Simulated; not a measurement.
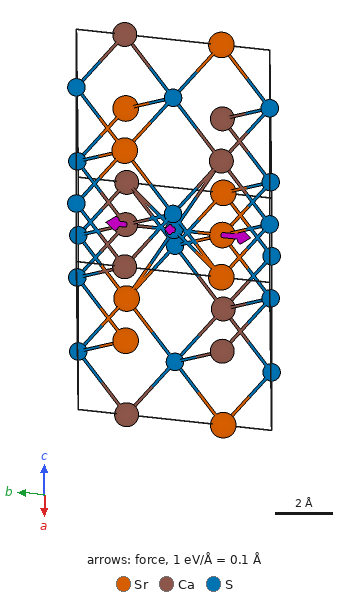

Starting geometry of a defect cell of composition Sr$_{4}$Ca$_{4}$S$_{7}$ (started half-way along a vacancy jump, in the symmetry of that start) with the computed forces as purple arrows. The picture is a ball-and-stick view of the cell of the calculation (origin shifted), seen from a free direction.

The calculation used an electronic-structure code, DFT PBE, scalar-relativistic, plane waves, PAW. Set-up: plane-wave cutoff 420 eV; k-point mesh 4 × 4 × 4; occupations gaussian; smearing width 0.05 eV; no spin polarisation; atoms relaxed in a fixed cell; force threshold 0.02 eV/Å; at most 60 steps.

**Is this structure relaxed? If not, where do the atoms go?**

It isn't relaxed: the largest force vector, on a Sr atom, is 12.51 eV/Å. The final displacements have little in common with the starting forces (cosine between the two patterns 0.00). The atom that moves furthest is an S atom (1.94 Å along −c). Largest moves by element: S 1.94 Å, Sr 0.21 Å, Ca 0.18 Å. The cell stays as it was. Near-neighbour distances that change, for instance: S–Sr 4.664 → 2.951 Å, Ca–S 4.662 → 2.951 Å, Ca–S 3.612 → 5.138 Å, S–Sr 2.085 → 2.951 Å. New near contacts form: Ca–S (4.66 → 2.95 Å), S–Sr (4.66 → 2.95 Å). Among the angles between lasting bonds that change: Sr–S–Ca 180.0° → 89.4°, Sr–S–Sr 109.5° → 179.9°, S–Sr–S 135.0° → 88.2°. After 13 accepted moves (14 points after the start) the energy has fallen by 6.806 eV per cell of the calculation. The largest force component goes from 8.8 to 0.0046 eV/Å. 1 step only repeated the SCF at the same geometry.

Limits of the set-up: the periodic images lie only 8.3 Å apart, so the values are limited by the cell's size.

Timing: the PBE relaxation behind this (15 atoms in its input) took 2.7 min on 4 threads (processor not recorded). Launch command: `dft run input.yaml --threads 4 --pin off --max-ram 9216MiB --backend cpu --events-out ev --progress --plain --runs-dir out`. The program was a development build.
